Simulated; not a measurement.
System: VN, space group Fm-3m (No. 225).

The given structure:
```xyz
8
Lattice="4.1166 0.0000 0.0000 0.0000 -4.1166 0.0000 0.0000 0.0000 -4.1166" Properties=species:S:1:pos:R:3 pbc="T T T"
V     0.0000   -4.1166   -4.1166
V     2.0583   -2.0583   -4.1166
V     2.0583   -4.1166   -2.0583
V     0.0000   -2.0583   -2.0583
N     2.0583   -4.1166   -4.1166
N     0.0000   -2.0583   -4.1166
N     0.0000   -4.1166   -2.0583
N     2.0583   -2.0583   -2.0583
```

Calculation: one atom of a crystal moved along a line, all else fixed, by plane-wave density functional theory with PAW datasets, free energies less that of the undisturbed cell; scalar-relativistic. Level: PBE, no spin polarisation.

- wave cutoff: 420 eV
- k mesh: 14×14×14
- occupations: Gaussian
- smearing width: 0.15 eV
- k shift: (0, 0, 0) (mesh steps)
- start: relaxed
- moved atom: 5
- direction: (0.7071, 0.7071, 0) (Cartesian unit vector)

Describe the result: the energy change against displacement. The displacement takes the values −0.10, −0.06, 0.00, 0.08 Å.

The energy rises on both sides of the starting structure, which is therefore the lowest of these points. The energy change is 0.0479 eV/cell at displacement −0.10 Å and 0.0305 eV/cell at 0.08 Å; the lowest computed point is at displacement 0.00 Å (0.0000 eV/cell).

```json
{"displacement (Å)": "-0.10", "energy change (eV/cell)": "0.0479"}
{"displacement (Å)": "-0.06", "energy change (eV/cell)": "0.0171"}
{"displacement (Å)": "0.00", "energy change (eV/cell)": "0.0000"}
{"displacement (Å)": "0.08", "energy change (eV/cell)": "0.0305"}
```

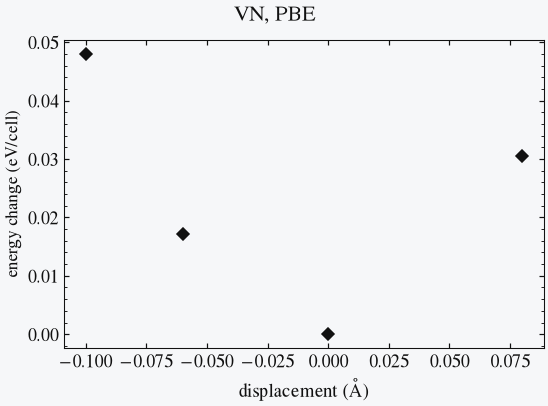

Run times: 4 of the runs behind this (PBE single point; inputs of 8 atoms) took 17 s to 2 min of wall time each, on one thread of Intel Xeon Platinum 8488C (Sapphire Rapids). Launch command: `dft run input.yaml --threads 1 --pin off --max-ram 2560MiB --backend cpu --events-out ev --progress --plain --runs-dir out`. The hosts were shared with other jobs. The program was a development build.
